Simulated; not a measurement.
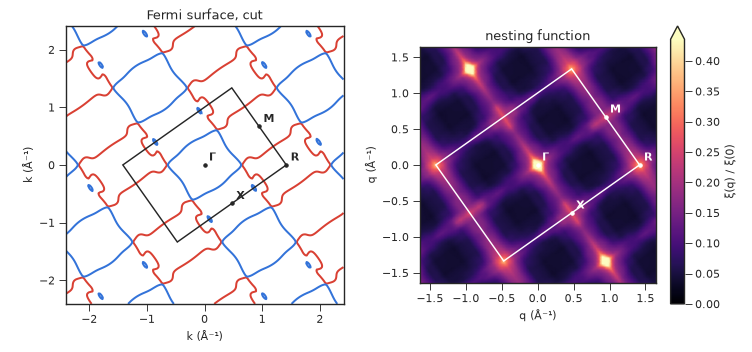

ThTe (space group Pm-3m, No. 221): a cut of the Fermi surface and the nesting function ξ(q) = Σ δ(ε_k) δ(ε_k+q) over all sheets (each δ a Gaussian as wide as the level changes between mesh points, at least 0.03 eV; heights depend on it), both in the plane through Γ, R and M.

Theory: DFT PBE, scalar-relativistic, plane waves, PAW; levels and slopes on a dense k mesh at the converged density. No spin polarisation. k mesh for the levels: 30×30×30. Unrelaxed database geometry.

**Where is the strongest nesting away from q = 0?**

The highest maximum lies at R, at q = (−0.50, −0.50, −0.50) in units of the primitive reciprocal vectors. It reaches 0.40 of the value at q = 0, against a mean of 0.10. A peak of ξ alone doesn't prove an instability there.

Spin-orbit coupling is left out; with Th and Te it can split, shift or remove sheets. Necks and pockets thinner than about two mesh steps aren't resolved, so separate pockets may in truth be joined.

The run behind this (2 atoms in its input) took 41 s of wall time on one thread of Arm Neoverse V1. The command was `dft run input.yaml --threads 1 --pin off --max-ram 3072MiB --backend cpu --events-out ev --progress --plain --runs-dir out`. The host was shared, so the time is rough. The program was a development build.
